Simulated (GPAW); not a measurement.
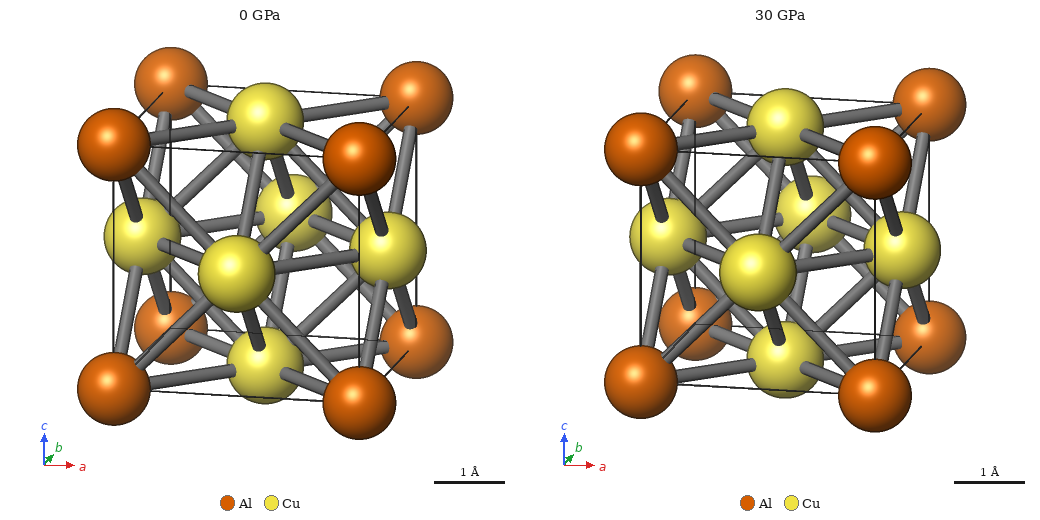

AlCu₃, Cu₃Au (L1₂) type, space group Pm-3m (No. 221), relaxed (cell and atoms) under a series of hydrostatic pressures; the conventional cell is drawn at the lowest and the highest, to one scale (sticks follow a distance rule). The start was a structure listed in the Materials Project. It needn't be the stable form of this composition.

Alike in all runs: GPAW 26.7.0; functional PBEsol; potentials PAW data sets generated in the run's folder for this functional; cutoff 600 eV; k mesh 7 × 7 × 7 on the run's cell of 4 atoms; occupations fermi-dirac, width 0.05 eV; no spin polarisation; no spin-orbit coupling.

```tsv
pressure (GPa)	volume (Å³/atom)	a (Å)
0.0	12.092	3.644
2.0	11.935	3.628
5.1	?	?
10.0	11.409	3.574
19.8	10.903	3.520
30.0	10.480	3.474
```

Q: Fit a third-order Birch-Murnaghan equation to the rows given and use it to fill in the volume that is left out.

A: The fit gives V0 = 12.09 Å³/atom, B0 = 150 GPa and B0′ = 4.7, which puts the volume at 5.1 GPa at 11.71 Å³/atom. The run gave volume 11.714 Å³/atom; a 3.605 Å.

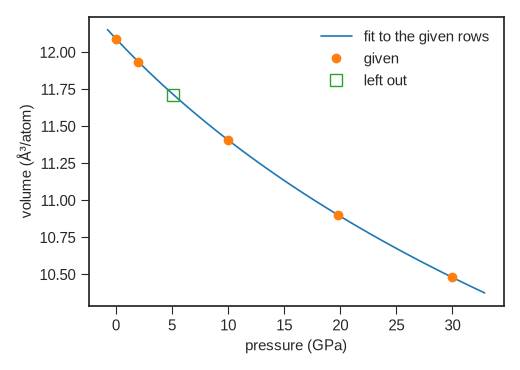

Volume against pressure, with the fit. The structure was kept in its own symmetry, so a change to another phase within this range wouldn't be seen.

Caveat: the grids may change between steps.

Run times: 6 timed runs behind this (PBEsol cell relaxation; inputs of 4 atoms) took 70 s to 1.7 min of wall time each (median 84 s), on one thread of Arm Neoverse V1. The hosts were shared with other jobs.
